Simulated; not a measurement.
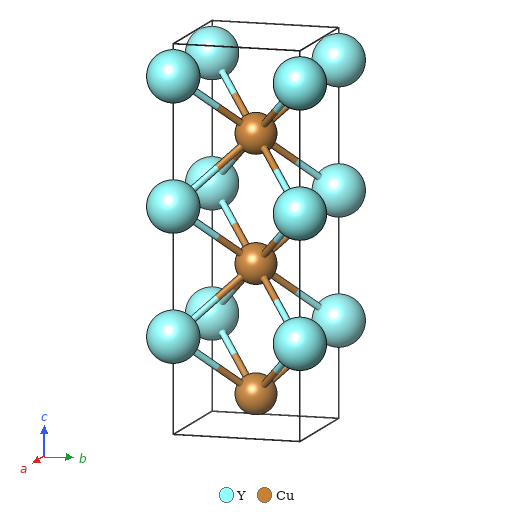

System: YCu, space group Pm-3m (No. 221). The picture shows the cell.

Starting cell:
```yaml
crystal:
  lattice:
    - [0.00000, -3.48174, 0.00000]
    - [0.00000, 0.00000, -3.48174]
    - [10.44522, 0.00000, 0.00000]
  atoms:
    - { symbol: Y, position: [0.00000, 0.00000, 0.91665] }
    - { symbol: Y, position: [0.00000, 0.00000, 0.24998] }
    - { symbol: Y, position: [0.00000, 0.00000, 0.58332] }
    - { symbol: Cu, position: [0.50000, 0.50000, 0.08332] }
    - { symbol: Cu, position: [0.50000, 0.50000, 0.41665] }
    - { symbol: Cu, position: [0.50000, 0.50000, 0.74998] }
```

Computed with an electronic-structure code: rigid slide of a crystal across a plane by tilting cell vector c, one fault a cell, unrelaxed, by plane-wave density functional theory with PAW datasets, free energies less that of the undisturbed cell; scalar-relativistic. Level: PBE, no spin polarisation.

- wave cutoff: 420 eV
- k mesh: 17×17×6
- occupations: Gaussian
- smearing width: 0.15 eV
- k shift: (0, 0, 0) (mesh steps)
- start: relaxed
- height of the cut: 0 (fraction of cell vector c)
- slip vector: (1, -1) (multiples of cell vectors a and b)

What does the calculation give for the fault energy and shear traction against slip? The slip takes the values 0.0000, 0.1667, 0.3333, 0.5000.

The highest fault energy among the points, a lower bound to the barrier to rigid slip along this vector, is 7840 mJ/m² at slip 0.5, half-way along the vector; no local minimum, hence no metastable fault, shows among the points. The shear traction goes from 0.00 GPa at slip 0.0000 to 0.00 GPa at 0.5000, not monotonically, with a high of 59.50 GPa at 0.3333.

```json
{"slip (fraction of the slip vector)": "0.0000", "fault energy (mJ/m²)": "0.0", "shear traction (GPa)": "0.00"}
{"slip (fraction of the slip vector)": "0.1667", "fault energy (mJ/m²)": "806.3", "shear traction (GPa)": "23.11"}
{"slip (fraction of the slip vector)": "0.3333", "fault energy (mJ/m²)": "4267.4", "shear traction (GPa)": "59.50"}
{"slip (fraction of the slip vector)": "0.5000", "fault energy (mJ/m²)": "7838.9", "shear traction (GPa)": "0.00"}
```

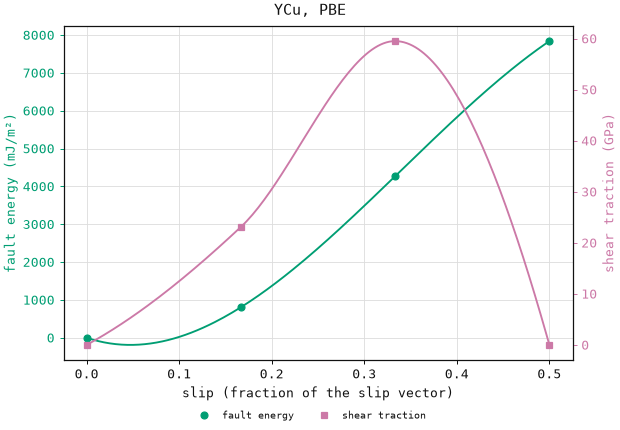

Limits of the calculation: atoms far too close at some points of the scan.

Time and hardware: 4 of the runs behind this (PBE single point; inputs of 6 atoms) took 31 s to 3.9 min of wall time each, on 2 threads of Arm Neoverse V1. Launch command: `dft run input.yaml --threads 2 --pin off --max-ram 5120MiB --backend cpu --events-out ev --progress --plain --runs-dir out`. The hosts were shared with other jobs. The program was a development build.
